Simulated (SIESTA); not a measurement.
# A series of single points on FeS2

System: FeS2 (Pnnm, 6 atoms in the cell).
Method: Kohn-Sham DFT of a periodic cell, LDA, PseudoDojo 0.4 standard, converted to PSML, spin-polarised (SIESTA 5.4.2).

The 7 runs differ only in the geometry, by an even scaling of the cell at fixed fractional positions. The structure derives from an entry of the Crystallography Open Database.

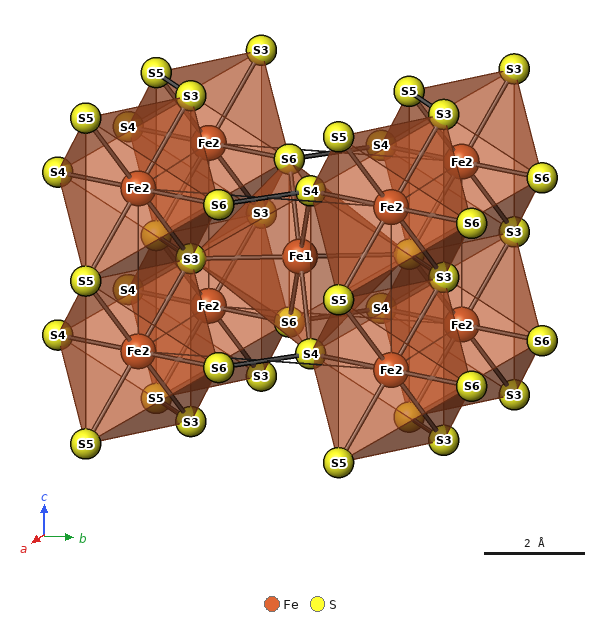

Figure 1. The structure of run 4 (polyhedral view of the cell of the calculation, seen slightly off an axis; polyhedra are completed across the faces of the cell; atoms are numbered from 1 in the order of the input). An atom can appear more than once, as a periodic image.

**Input of run 4**
```
SystemName                      Marcasite
SystemLabel                     FeS2
NumberOfSpecies                 2
NumberOfAtoms                   6
%block ChemicalSpeciesLabel
  1  26 Fe
  2  16 S
%endblock ChemicalSpeciesLabel

LatticeConstant                 1.0 Ang
%block LatticeVectors
     4.4400000000     0.0000000000     0.0000000000
     0.0000000000     5.3900000000     0.0000000000
     0.0000000000     0.0000000000     3.3700000000
%endblock LatticeVectors
AtomicCoordinatesFormat         Fractional
%block AtomicCoordinatesAndAtomicSpecies
     0.5000000000     0.5000000000     0.5000000000  1  Fe
     0.0000000000     0.0000000000     0.0000000000  1  Fe
     0.7030000000     0.1250000000     0.5000000000  2  S
     0.7970000000     0.6250000000     0.0000000000  2  S
     0.2970000000     0.8750000000     0.5000000000  2  S
     0.2030000000     0.3750000000     0.0000000000  2  S
%endblock AtomicCoordinatesAndAtomicSpecies

%block kgrid.MonkhorstPack
    4   0   0  0.0
    0   4   0  0.0
    0   0   6  0.0
%endblock kgrid.MonkhorstPack
XC.Functional                   LDA
XC.Authors                      PW92
PAO.BasisSize                   DZP
PAO.EnergyShift                 0.003 Ry
Mesh.Cutoff                     800 Ry
Spin                            polarized
%block DM.InitSpin
    1   3.000
    2   3.000
    3   0.000
    4   0.000
    5   0.000
    6   0.000
%endblock DM.InitSpin
OccupationFunction              FD
ElectronicTemperature           0.05 eV
MaxSCFIterations                200
SCF.MustConverge                false
SCF.Mixer.Method                Pulay
SCF.Mixer.Weight                0.1
SCF.Mixer.History               10
SCF.DM.Tolerance                5.0e-05
SCF.H.Tolerance                 1.0e-03 eV
WriteForces                     true
Charge.Mulliken                 end
%block PAO.Basis
  Fe 5
  n=3 0 2
    2.635 0.000
  n=4 0 2
    7.489 0.000
  n=3 1 2
    2.949 0.000
  n=4 1 1
    7.489
  n=3 2 2
    4.849 0.000
%endblock PAO.Basis
```

Command:
```bash
siesta FeS2.fdf > FeS2.out 2>&1
```

Run 5 differs from it as follows:
```diff
-     4.4400000000     0.0000000000     0.0000000000
-     0.0000000000     5.3900000000     0.0000000000
-     0.0000000000     0.0000000000     3.3700000000
+     4.4694048304     0.0000000000     0.0000000000
+     0.0000000000     5.4256964045     0.0000000000
+     0.0000000000     0.0000000000     3.3923185312
```

**Results, with one run withheld**

```tsv
run	volume per atom (Å³)	free energy per atom, from the lowest run given (meV)	pressure (GPa)	gap on the mesh (eV)
1	12.635	2.38	3.48	0.94
2	12.904	0.00	−0.57	0.88
3	13.173	4.07	−4.21	0.81
4	13.442	13.89	−7.41	0.76
5	13.710	?	?	?
6	13.979	48.25	−12.86	0.65
7	14.248	71.75	−15.10	0.60
```

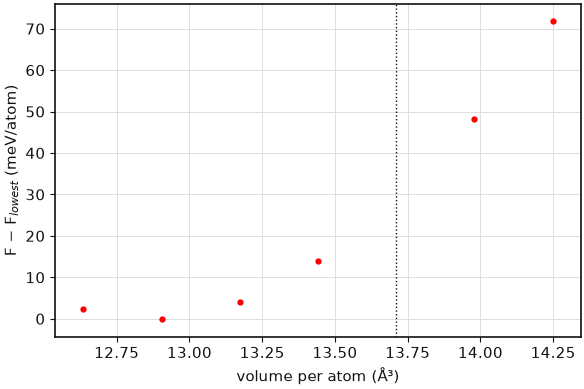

Figure 2. Free energy per atom of the runs given; the dotted line marks run 5.

Fit the runs given and predict run 5.

A cubic polynomial in V^(−2/3) (the Birch–Murnaghan form), fitted to the 6 runs given, misses them by at most 0.01 meV per atom. With x = V^(−2/3) − 0.17746 Å⁻², it reads F = 11.02 − 4718.6 x + 4.9739e+05 x² + 8.7931e+05 x³ (meV per atom). At run 5 it gives 28.77 meV per atom, and the run itself gives 28.78. The slope of the fit gives a pressure −dF/dV of −10.29 GPa there, and the run prints −10.29 GPa. The fit has its minimum at 12.864 Å³ per atom, where V d²F/dV² gives 187 GPa. Cell shape and fractional positions are held, so this is the stiffness under even scaling; the relaxed bulk modulus wasn't computed. The gap on the mesh goes, without turning, from 0.94 eV in run 1 to 0.60 eV in run 7; run 5 has 0.70 eV. These are gaps of this functional on this mesh, which can miss the band edges; they aren't the measured gap.

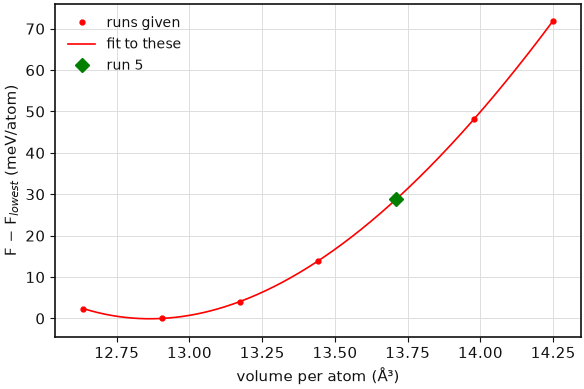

Figure 3. The fit and the withheld run.

**Some lines of the output (run 5)**
```
[...]
outcell: Cell volume (Ang**3)        :     82.2625
stepf: Fermi-Dirac step function
siesta: Etot    =     -8016.668868
siesta: FreeEng =     -8016.706814
        iscf     Eharris(eV)        E_KS(eV)     FreeEng(eV)     dDmax    Ef(eV) dHmax(eV)
siesta: E_KS(eV) =            -8022.6798
siesta: E_KS - E_eggbox =     -8022.6798
siesta: Etot    =     -8022.679809
siesta: FreeEng =     -8022.679921
siesta:         Fermi =      -4.920368
siesta: Cell volume =         82.262482 Ang**3
    Orbital volume contribution        =           4.108202 eV
```

Notes: Points of doubt noted for this run: mulliken charges mean little with such far-reaching orbitals. Semilocal DFT without U tends to delocalise the d electrons of such compounds and to underestimate the gap. With a small basis of atomic orbitals these values can differ much from converged plane-wave results.

Cost: 7 timed runs behind this (LDA single point; inputs of 6 atoms) needed 2.9 to 3.2 min of wall time each (median 3.1 min), on one thread of Arm Neoverse V2. Launch command of the longest: `siesta < FeS2.fdf > FeS2.out 2>&1`. The hosts were shared, so the times are rough.
